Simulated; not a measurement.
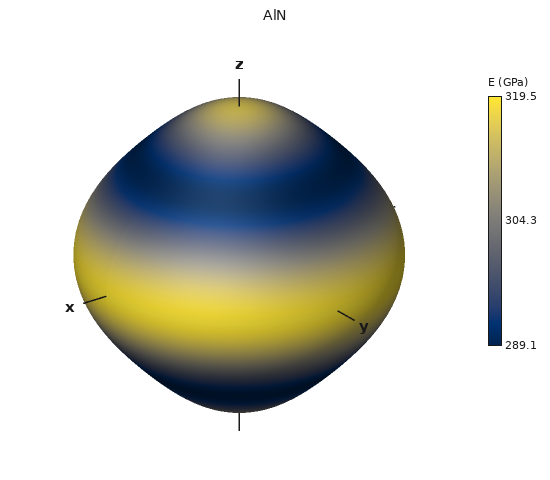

The plot gives the computed Young's modulus as a surface whose radius and colour give its value in each direction for AlN, space group P6_3mc (No. 186).

The given structure:
```
CELL_PARAMETERS angstrom
3.11300 0.00000 0.00000
-1.55650 2.69594 0.00000
0.00000 0.00000 4.98100
ATOMIC_POSITIONS crystal
Al 0.66667 0.33333 0.50000
Al 0.33333 0.66667 0.00000
N 0.66667 0.33333 0.88000
N 0.33333 0.66667 0.38000
```

How it was computed, with an electronic-structure code: plane-wave DFT, no spin polarisation; elastic constants in Voigt order on the axes of the given cell. Level: PBE.

- k mesh: 7×7×5
- occupations: fixed
- potentials: built-in PAW
- wave cutoff: 420 eV
- density cutoff: 1680 eV
- program settings: xc grid level 2, xc grid task forces

Q: Between which limits does E lie over all directions?

A: Over all directions E runs from 289 to 319 GPa, a ratio of 1.11, so the solid is nearly isotropic.

Q: What is E along the Cartesian axes and along their diagonal?

A: E is 319 GPa along x, 319 GPa along y and 316 GPa along z, and 293 GPa along the body diagonal x + y + z.

Note: cell stressed by over 3 GPa.

Run time: the PBE elastic-constant run behind this (4 atoms in its input) took 1.7 min on 2 threads of Intel Xeon at 2.5 GHz (Skylake/Cascade Lake), with a peak memory of 0.37 GiB. Command: `dft run input.yaml --threads 2 --pin off --max-ram 5632MiB --backend cpu --events-out ev --progress --plain --runs-dir out`. The host was shared, so the time is rough. The program was a development build.
